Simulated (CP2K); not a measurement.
## A series of single points on NbRu

System: NbRu (2 atoms in the cell).
Method: Kohn-Sham DFT of a periodic cell, PBEsol, GTH-PBE with UZH-TZVP basis, no spin polarisation (CP2K 2026.2).

The 6 runs differ only in the geometry, by an even scaling of the cell at fixed fractional positions. The structure derives from a Materials Project entry.

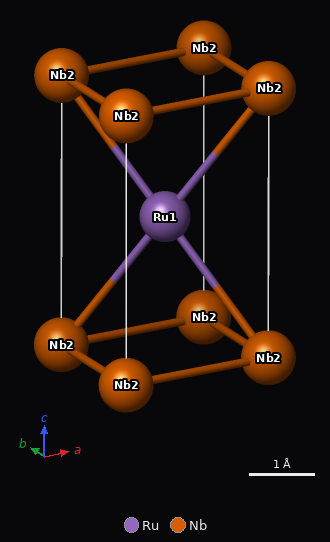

Figure 1. The structure of run 4 (ball-and-stick view of the cell of the calculation, seen slightly off an axis; atoms are numbered from 1 in the order of the input). An atom can appear more than once, as a periodic image.

## Input of run 4
```
&GLOBAL
  PROJECT nbru_eos
  RUN_TYPE ENERGY_FORCE
  PRINT_LEVEL LOW
&END GLOBAL
&FORCE_EVAL
  METHOD QS
  STRESS_TENSOR ANALYTICAL
  &DFT
    BASIS_SET_FILE_NAME BASIS_MOLOPT_UZH
    POTENTIAL_FILE_NAME POTENTIAL_UZH
    WFN_RESTART_FILE_NAME previous-RESTART.kp
    &MGRID
      CUTOFF 450
      REL_CUTOFF 60
      NGRIDS 4
    &END MGRID
    &QS
      METHOD GPW
      EPS_DEFAULT 1.0E-10
    &END QS
    &KPOINTS
      SCHEME MONKHORST-PACK 10 10 6
      GAMMA_CENTERED T
      SYMMETRY T
      SYMMETRY_BACKEND SPGLIB
    &END KPOINTS
    &SCF
      SCF_GUESS RESTART
      EPS_SCF 1.0E-6
      MAX_SCF 100
      ADDED_MOS 16
      CHOLESKY OFF
      EPS_EIGVAL 1.0E-7
      &DIAGONALIZATION ON
        ALGORITHM STANDARD
      &END DIAGONALIZATION
      &MIXING ON
        METHOD BROYDEN_MIXING
        ALPHA 0.4
        BETA 1.5
        NBUFFER 8
      &END MIXING
      &SMEAR ON
        METHOD FERMI_DIRAC
        ELECTRONIC_TEMPERATURE [K] 580.226
      &END SMEAR
    &END SCF
    &XC
      &XC_FUNCTIONAL
        &GGA_X_PBE_SOL
        &END GGA_X_PBE_SOL
        &GGA_C_PBE_SOL
        &END GGA_C_PBE_SOL
      &END XC_FUNCTIONAL
    &END XC
    &PRINT
      &KPOINTS ON
      &END KPOINTS
      &MULLIKEN ON
      &END MULLIKEN
      &MO ON
        ENERGIES T
        OCCUPATION_NUMBERS T
        &EACH
          QS_SCF 0
        &END EACH
        ADD_LAST NUMERIC
      &END MO
    &END PRINT
  &END DFT
  &SUBSYS
    &CELL
      A 2.8656249089 0.0000000000 0.0000000000
      B 0.9701947742 2.6963917034 0.0000000000
      C -0.0119298968 -0.0083861280 4.2651480171
      PERIODIC XYZ
    &END CELL
    &COORD
      SCALED
      Ru  0.5000000000 0.5000000000 0.5000000000
      Nb  0.0000000000 0.0000000000 0.0000000000
    &END COORD
    &KIND Ru
      BASIS_SET TZVP-MOLOPT-PBE-GTH-q16
      POTENTIAL GTH-PBE-q16
    &END KIND
    &KIND Nb
      BASIS_SET TZVP-MOLOPT-PBE-GTH-q13
      POTENTIAL GTH-PBE-q13
    &END KIND
    &PRINT
      &ATOMIC_COORDINATES ON
      &END ATOMIC_COORDINATES
      &CELL ON
      &END CELL
    &END PRINT
  &END SUBSYS
  &PRINT
    &FORCES ON
    &END FORCES
    &STRESS_TENSOR ON
    &END STRESS_TENSOR
  &END PRINT
&END FORCE_EVAL
```

Command:
```bash
OMP_NUM_THREADS=1 cp2k.psmp -i nbru_eos.inp -o nbru_eos.out
```

Run 3 differs from it as follows:
```diff
-      A 2.8656249089 0.0000000000 0.0000000000
-      B 0.9701947742 2.6963917034 0.0000000000
-      C -0.0119298968 -0.0083861280 4.2651480171
+      A 2.8276651425 0.0000000000 0.0000000000
+      B 0.9573429990 2.6606737003 0.0000000000
+      C -0.0117718663 -0.0082750404 4.2086493379
```

## Results, with one run withheld

| run | volume per atom (Å³) | free energy per atom, from the lowest run given (meV) | pressure (GPa) |
| --- | --- | --- | --- |
| 1 | 15.186 | 8.97 | 7.32 |
| 2 | 15.509 | 0.00 | 1.68 |
| 3 | 15.832 | ? | ? |
| 4 | 16.478 | 33.23 | −11.91 |
| 5 | 16.801 | 60.95 | −15.51 |
| 6 | 17.124 | 95.54 | −18.73 |

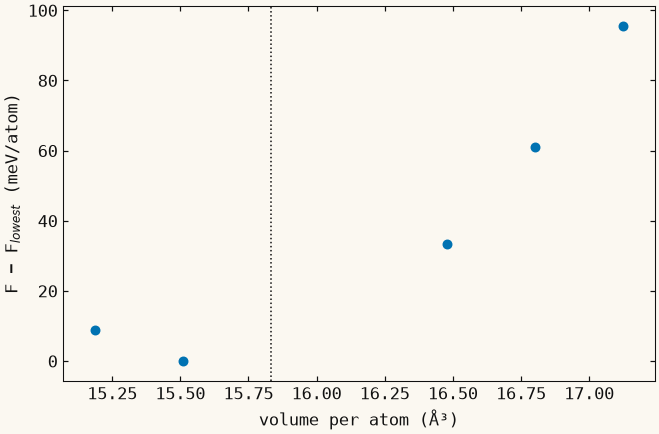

Figure 2. Free energy per atom of the runs given; the dotted line marks run 3.

Estimate the energy of run 3 from the others.

A cubic polynomial in V^(−2/3) (the Birch–Murnaghan form), fitted to the 5 runs given, misses them by under 0.01 meV per atom. With x = V^(−2/3) − 0.15625 Å⁻², it reads F = 15.027 − 8097.8 x + 1.0476e+06 x² + 1.4199e+06 x³ (meV per atom). At run 3 it gives 1.79 meV per atom, and the run itself gives 1.79. The slope of the fit gives a pressure −dF/dV of −3.37 GPa there, and the run prints −3.36 GPa. The fit has its minimum at 15.613 Å³ per atom, where V d²F/dV² gives 249 GPa. Cell shape and fractional positions are held, so this is the stiffness under even scaling; the relaxed bulk modulus wasn't computed.

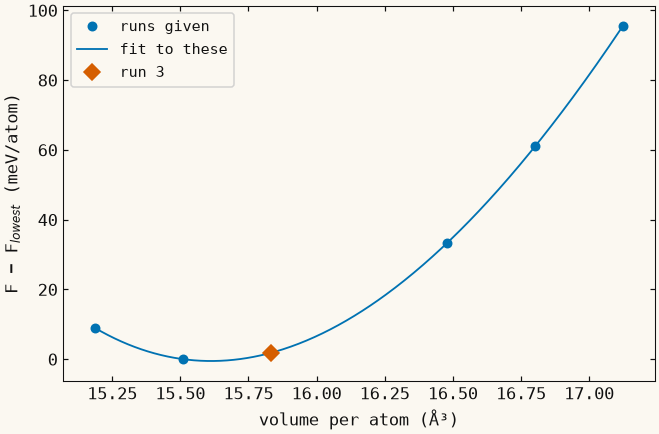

Figure 3. The fit and the withheld run.

## Some lines of the output (run 3)
```
[...]
 CELL| Volume [angstrom^3]:                                            31.663749
 CELL_REF| Volume [angstrom^3]:                                        31.663749
                        Smear method:                                FERMI_DIRAC
  Step     Update method      Time    Convergence         Total energy    Change
  Fermi energy:                                                 0.60133346900280
  Total energy:                                              -150.66003639405631
  Total energy (extrapolated to T->0):                       -150.65971165170410
 MO| E(Fermi):            0.601333 a.u.         16.363116 eV
```

Time and hardware: 6 timed runs behind this (PBEsol single point; inputs of 2 atoms) took 2.1 to 2.4 min of wall time each (median 2.2 min), on one thread of Arm Neoverse V2. The hosts were shared, so the times are rough.
